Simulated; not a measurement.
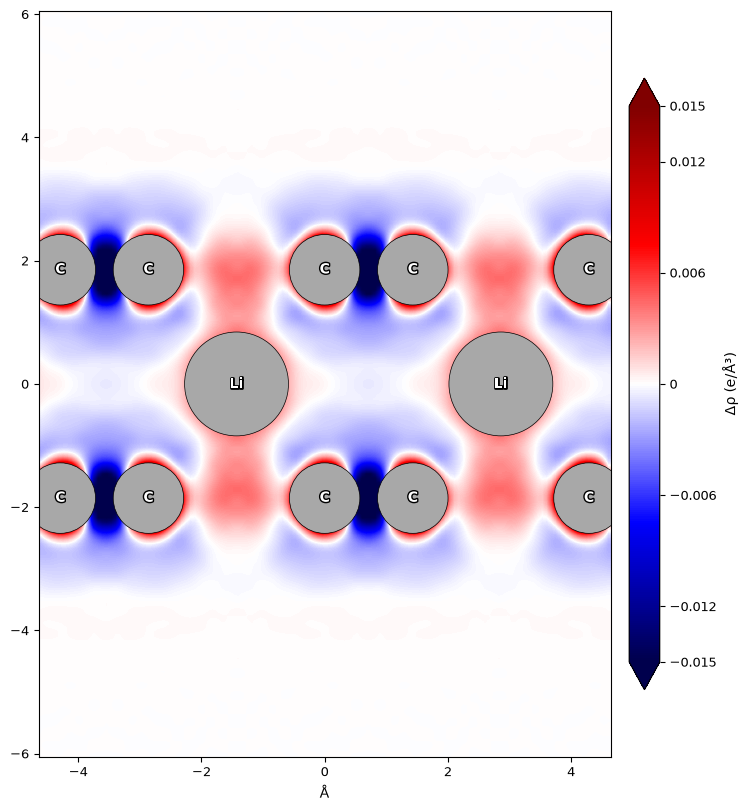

LiC$_{12}$ (slab). Difference of the valence pseudo-densities of two functionals at the same geometry, on the (010) plane of the calculation cell, a cut from vacuum to vacuum: PBE less r2SCAN.

Both computed with an electronic-structure code (plane waves, PAW), on the same k-point mesh. Grey discs cover the atomic cores.

**What does the difference map show?**

Against r2SCAN, PBE gives less density around C (−0.007 e/Å³ on average at 0.8 Å from the nucleus) and a change of −0.027 e/Å³ at the midpoint of C–C.

Time and hardware: of two timed runs behind this (inputs of 13 atoms), the shorter took 43 s of wall time and the longer 68 s, on 2 threads of AMD EPYC 7R43 (Zen 3). The hosts were shared, and the program was a development build.
